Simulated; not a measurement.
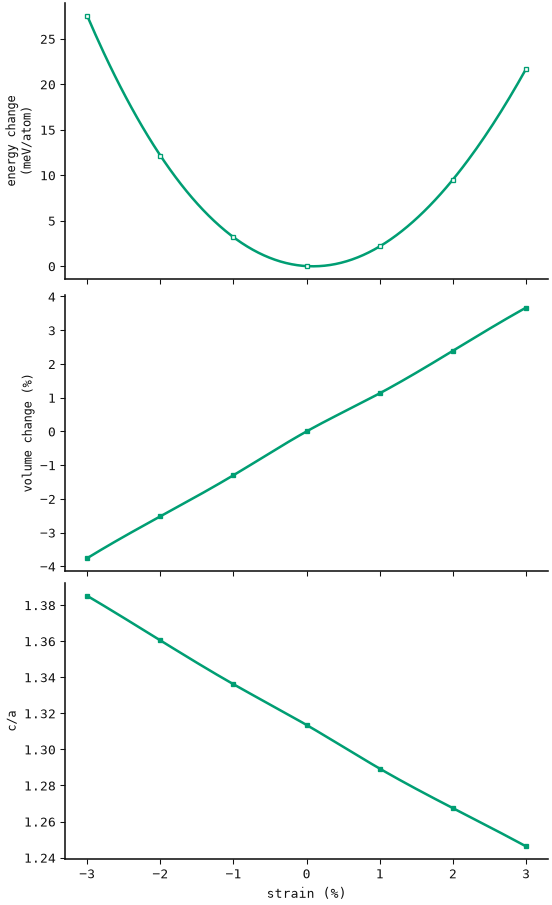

The figure shows the energy change, volume change and c/a against strain for AgB₂, space group P6/mmm (No. 191).

The given structure:
```
CELL_PARAMETERS angstrom
3.00598 0.00000 0.00000
-1.50299 2.60325 0.00000
0.00000 0.00000 3.94848
ATOMIC_POSITIONS crystal
Ag 0.00000 0.00000 0.00000
B 0.33333 0.66667 0.50000
B 0.66667 0.33333 0.50000
```

Calculation: energy, stress and cell of a relaxed crystal along a series of strains, atoms and what the cell freedom names relaxed within the symmetry; plane waves with PAW datasets, Γ-centred k mesh; energies extrapolated to zero smearing. Level: PBEsol, no spin polarisation.

wave cutoff 420 eV; k mesh 18×18×14; occupations Gaussian; smearing width 0.1 eV; strain kind biaxial in the ab plane; cell freedom length and tilt of c free.

> Does the undistorted structure sit at the bottom of the curve?

Yes: the energy rises on both sides of the starting structure, which is therefore a minimum along this path.

> How does the volume change vary with strain?

It rises from −3.76 % at strain −3 % to 3.67 % at 3 %.

Keep in mind: given cell holds a small stress on this mesh.

The computed values:

| strain (%) | energy change (meV/atom) | volume change (%) | c/a |
| --- | --- | --- | --- |
| −3 | 27.53 | −3.76 | 1.3851 |
| −2 | 12.16 | −2.52 | 1.3604 |
| −1 | 3.18 | −1.30 | 1.3361 |
| 0 | 0.00 | 0.00 | 1.3135 |
| 1 | 2.17 | 1.13 | 1.2893 |
| 2 | 9.52 | 2.39 | 1.2674 |
| 3 | 21.69 | 3.67 | 1.2462 |

Wall times with 3 atoms in the input: PBEsol single point, 7.9 s on one thread of Arm Neoverse V1; PBEsol cell relaxation (6 runs), 26 to 42 s each on one thread of Arm Neoverse V2. Launch command: `dft run input.yaml --threads 1 --pin off --max-ram 2560MiB --backend cpu --events-out ev --progress --plain --runs-dir out`. The times give a sense of scale, and aren't a controlled comparison. The hosts were shared with other jobs. The program was a development build.
